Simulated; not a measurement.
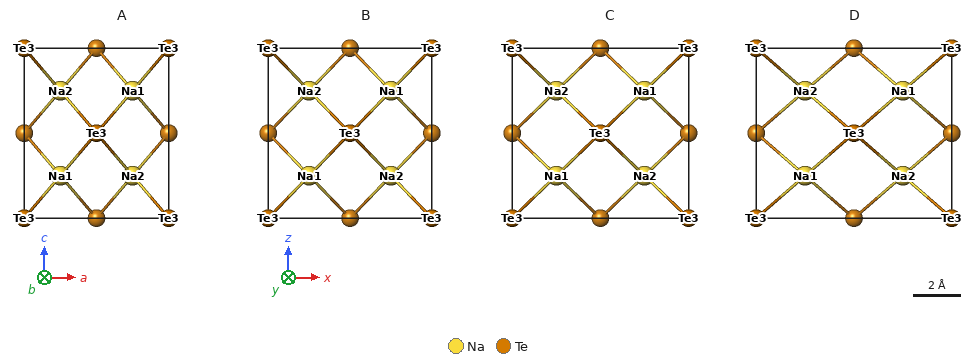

Frames of a one-coordinate scan of a crystal of Na2Te (Fm-3m). x, y and z are the Cartesian axes of the input. The picture is a ball-and-stick view of the conventional cell (4 times the calculation's cell), seen along the b axis. Lengths and directions refer to the drawn axes.

The calculation used an electronic-structure code, DFT LDA, scalar-relativistic, plane waves, PAW. Settings: plane-wave cutoff 420 eV; k-point mesh 6 × 6 × 6; occupations gaussian; smearing width 0.05 eV; no spin polarisation. Energies (free energies at the smearing named) are counted from the cell as listed in its source, which wasn't relaxed.

What is being scanned?

The cell is strained along x alone, with the atoms kept at their fractional coordinates. In the frames the strain is −0.15 (A), −0.0375 (B), 0.0375 (C), 0.15 (D). Their energies are 31.9 meV/atom, −7.7 meV/atom, 16.4 meV/atom, 109.7 meV/atom.

Timing: 10 of the runs behind this (LDA single point; inputs of 3 atoms) took 0.66 to 1.1 s of wall time each (median 1.1 s), on one thread (processor not recorded). The program was a development build.
